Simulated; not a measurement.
A series of calculations on LiH and related structures

### Relaxation

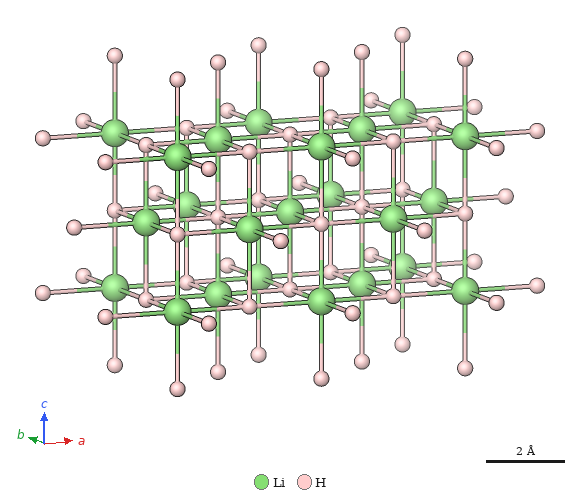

A crystal of LiH (set up in Fm-3m), before the relaxation. Style: ball-and-stick. Shown: the conventional cell (4 times the calculation's cell), repeated 2 × 1 × 1 with one cell outlined, slightly off an axis. Lengths and directions refer to the drawn axes.

Level of theory: DFT PBE, scalar-relativistic, plane waves, PAW.

Input file:
```yaml
crystal:
  lattice:
    - [0.0, 2.0325, 2.0325]
    - [2.0325, 0.0, 2.0325]
    - [2.0325, 2.0325, 0.0]
  atoms:
    - { symbol: Li, position: [0.0, 0.0, 0.0] }
    - { symbol: H, position: [0.5, 0.5, 0.5] }
basis:
  ecutwfc: 420
kpoints:
  mp_grid: { grid: [10, 10, 10] }
hamiltonian:
  xc: pbe
scf:
  occupations: { method: gaussian, width: 0.02 }
output:
  forces: true
  stress: true
  eigenvalues: true
relax:
  adjacent_minimum: "off"
  f_tol: 0.005
  max_steps: 80
  cell: { stress_tol: 0.05 }
```

Command:
```bash
dft run input.yaml --threads 4 --pin off --max-ram 9216MiB --backend cpu --events-out ev --progress --plain --runs-dir out
```

Question: Where does the relaxation end?

Answer: The energy falls by 3.3 meV per cell of the calculation in 2 accepted moves (3 points after the start). All forces vanish by symmetry, so only the cell relaxes. Pressure: −1.46 GPa at the start and 0.00 GPa at the end. The SCF was repeated once at an unchanged geometry on a basis and grid sized afresh for the cell, which shifted the energy by 0.5 meV per cell of the calculation at most. The atoms keep their places relative to the cell (all moves are under 0.005 Å). Cell: a = b = c 4.065 → 4.007 Å (−1.4 %). Volume −4.2 %. Near-neighbour distances that change, for instance: Li1–H2 2.033 → 2.003 Å. The space group stays Fm-3m (No. 225).

After the run, drawn alike:

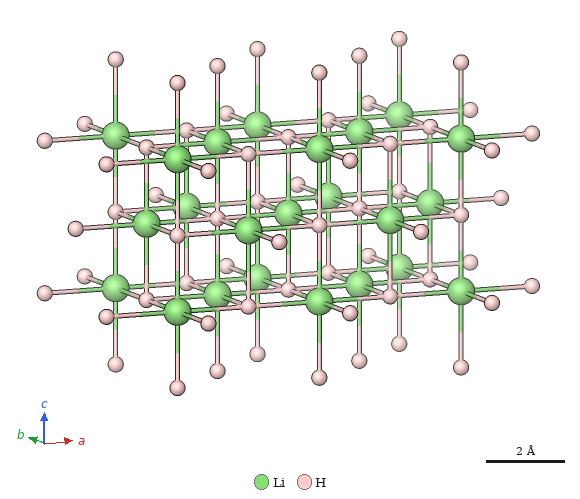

### Relaxation

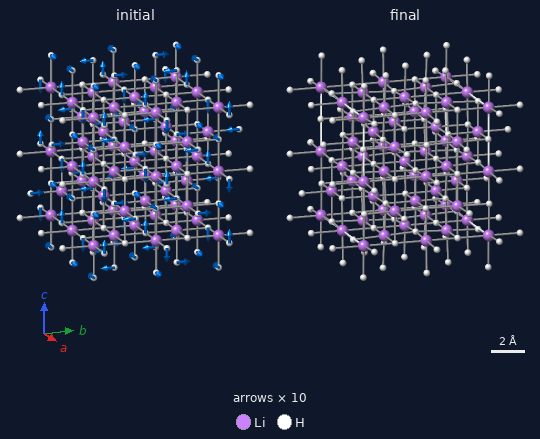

The structure of a defect cell of composition Li₇H₈ (cell charge −1) before (left) and after (right) a relaxation, at one scale. The blue arrows give the displacements, 10 times their true length.

The picture is a ball-and-stick view of the conventional cell (4 times the calculation's cell), seen slightly off an axis. Lengths and directions refer to the drawn axes.

Case: Li vacancy, atoms relaxed.

Computed with DFT PBE, scalar-relativistic, plane waves, PAW. (plane-wave cutoff 420 eV; k-point mesh 4 × 4 × 4; occupations gaussian; smearing width 0.05 eV; no spin polarisation; atoms relaxed in a fixed cell; force threshold 0.02 eV/Å; at most 50 steps)

**Summarise the run.**

Over 2 accepted moves (3 points after the start) the energy falls by 89.1 meV per cell of the calculation. The largest force component goes from 0.33 to 0.0013 eV/Å. The line search rejected the trial step at point 1 of the run, counted from 0. The largest moves, 0.089 Å, are those of H atoms. Li stays in place. The lattice vectors keep their values. Among the contacts that change: H–Li 2.003 → 1.915 Å. Bond angles that change, for instance: H–Li–H 90.0° → 84.9°, Li–H–Li 180.0° → 174.9°, H–Li–H 90.0° → 95.1°.

Limits of the set-up: the periodic images lie only 5.7 Å apart, so the values are limited by the cell's size; the cell is charged, on a uniform background, and energies carry no finite-size correction.

### Path

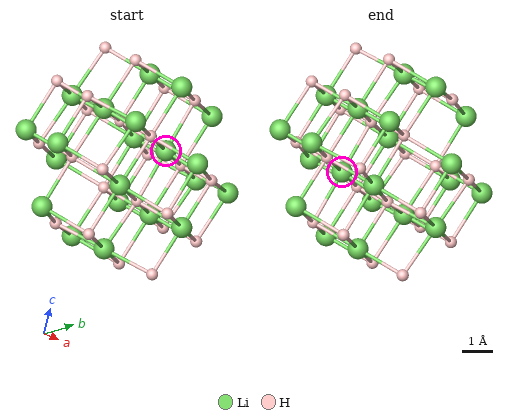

The two relaxed end points of a path for a defect cell of composition Li7H8 (cell charge −1) with a Li vacancy (15 atoms in the cell). The picture is a ball-and-stick view of the atoms within 4.4 Å of the middle of the path, seen slightly off an axis. The moving atom is ringed, with any periodic copies. Bonds to atoms that aren't drawn are left out.

The calculation used DFT PBE, scalar-relativistic, plane waves, PAW.

The input:
```yaml
crystal:
  lattice:
    - [0.0, 4.006948338, -4.006948338]
    - [4.006948338, 4.006948338, 0.0]
    - [4.006948338, 0.0, -4.006948338]
  atoms:
    - { symbol: Li, position: [0.0, 0.5, 0.5] }
    - { symbol: Li, position: [0.5, 0.0, 0.5] }
    - { symbol: Li, position: [0.5, 0.5, 0.5] }
    - { symbol: Li, position: [0.0, 0.0, 1.0] }
    - { symbol: Li, position: [0.0, 0.5, 1.0] }
    - { symbol: Li, position: [0.5, 0.0, 1.0] }
    - { symbol: Li, position: [0.5, 0.5, 1.0] }
    - { symbol: H, position: [0.2610827903, 0.7389172097, 0.2389172097] }
    - { symbol: H, position: [0.2610827903, 0.2610827903, 0.2389172097] }
    - { symbol: H, position: [0.75, 0.75, 0.25] }
    - { symbol: H, position: [0.7389172097, 0.2610827903, 0.2389172097] }
    - { symbol: H, position: [0.2610827903, 0.7389172097, 0.7610827903] }
    - { symbol: H, position: [0.25, 0.25, 0.75] }
    - { symbol: H, position: [0.7389172097, 0.7389172097, 0.7610827903] }
    - { symbol: H, position: [0.7389172097, 0.2610827903, 0.7610827903] }
total_charge: -1
basis:
  ecutwfc: 420
kpoints:
  mp_grid: { grid: [4, 4, 4] }
hamiltonian:
  xc: pbe
scf:
  occupations: { method: gaussian, width: 0.05 }
output:
  forces: true
neb:
  images: 7
  f_tol: 0.05
  max_iterations: 60
  order_check: false
  final_atoms:
    - { symbol: Li, position: [0.0, 0.0, 0.5] }
    - { symbol: Li, position: [0.5, 0.0, 0.5] }
    - { symbol: Li, position: [0.5, 0.5, 0.5] }
    - { symbol: Li, position: [0.0, 0.0, 1.0] }
    - { symbol: Li, position: [0.0, 0.5, 1.0] }
    - { symbol: Li, position: [0.5, 0.0, 1.0] }
    - { symbol: Li, position: [0.5, 0.5, 1.0] }
    - { symbol: H, position: [0.2610827914, 0.7610827914, 0.2389172086] }
    - { symbol: H, position: [0.2610827914, 0.2389172086, 0.2389172086] }
    - { symbol: H, position: [0.7389172086, 0.7610827914, 0.2389172086] }
    - { symbol: H, position: [0.75, 0.25, 0.25] }
    - { symbol: H, position: [0.25, 0.75, 0.75] }
    - { symbol: H, position: [0.2610827914, 0.2389172086, 0.7610827914] }
    - { symbol: H, position: [0.7389172086, 0.7610827914, 0.7610827914] }
    - { symbol: H, position: [0.7389172086, 0.2389172086, 0.7610827914] }
```

Launched with:
```bash
dft run input.yaml --threads 4 --pin off --max-ram 9216MiB --backend cpu --events-out ev --progress --plain --runs-dir out
```

Predict the minimum-energy path and its barrier.

The barrier is about 0.52 eV in both directions, with image 4 at the top; the ends have the same energy. It is a vacancy jump: a nearby atom moves into the empty site and leaves its own site empty. A Li atom travels furthest, 2.83 Å from end to end, along −b, on a straight line. At the highest image its nearest neighbour (H) is 1.67 Å away, against 2.00 Å at the start, and the surrounding atoms stand up to 0.20 Å off the mean of their end positions. The band converged in 5 iterations, with a climbing image at the top.

Energies of the converged images:

```csv
image,path (Å),E (eV)
0,0.00,0.000
1,0.38,0.071
2,0.76,0.241
3,1.14,0.428
4,1.52,0.516
5,1.90,0.428
6,2.28,0.241
7,2.66,0.071
8,3.04,0.000
```

The geometry at the top of the path:

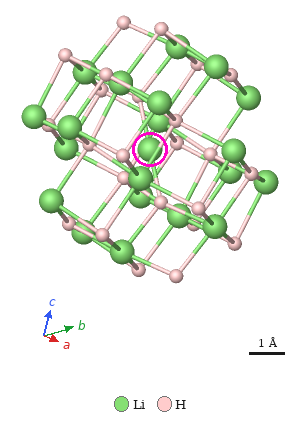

Limits of the set-up: the periodic images lie only 5.7 Å apart, so the values are limited by the cell's size; the cell is charged, on a uniform background, and energies carry no finite-size correction.

The run took 93 s on 4 threads of Arm Neoverse V1, with other jobs on the host, peak memory 1 GiB.
